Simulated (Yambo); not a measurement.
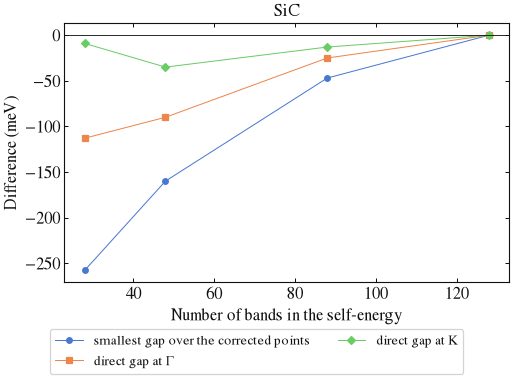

G0W0 gaps of wurtzite SiC, space group P6_3mc (No. 186), 4 atoms in the cell (a = 3.076 Å, c = 5.048 Å (hexagonal axes)) as the number of bands in the self-energy is raised, all else fixed. The plot shows differences from the last run. Method: PBEsol, PseudoDojo 0.4.1 SR PBEsol standard, no spin polarisation, no spin-orbit coupling, 3×3×4 k mesh, 1116 eV cutoff, fixed occupations (Yambo); in the last run, G0W0 with frequency dependence of W plasmon pole, bands in the response 128, bands in the self-energy 128, cutoff of the response matrix 12 Ry and cutoff of exchange and Vxc 82 Ry.

**Which number of bands in the self-energy is enough for 10 meV?**

The smallest gap over the corrected points starts −258 meV from the last run and still moves by 47 meV in the last step, from 88 to 128. The direct gap at Γ starts −113 meV from the last run and still moves by 25 meV in the last step, from 88 to 128. The direct gap at K starts −9 meV from the last run and still moves by 13 meV in the last step, from 88 to 128. This holds at the response cutoff of these runs; a larger one needs more bands. The approach isn't monotonic for the direct gap at K.

| number of bands in the self-energy | smallest gap over the corrected points (eV) | direct gap at Γ (eV) | direct gap at K (eV) |
| --- | --- | --- | --- |
| 28 | 2.684 | 5.339 | 7.363 |
| 48 | 2.782 | 5.362 | 7.337 |
| 88 | 2.895 | 5.427 | 7.359 |
| 128 | 2.942 | 5.452 | 7.372 |

The k mesh is coarse (spacing up to 0.79 Å⁻¹), so the values aren't converged. The settings that aren't varied aren't converged either.

Time and hardware: 4 timed runs behind this (inputs of 4 atoms) took 47 s to 3.1 min of wall time each, on one thread of AMD EPYC 7571. The hosts were shared with other jobs. The ground-state runs before Yambo's aren't counted.
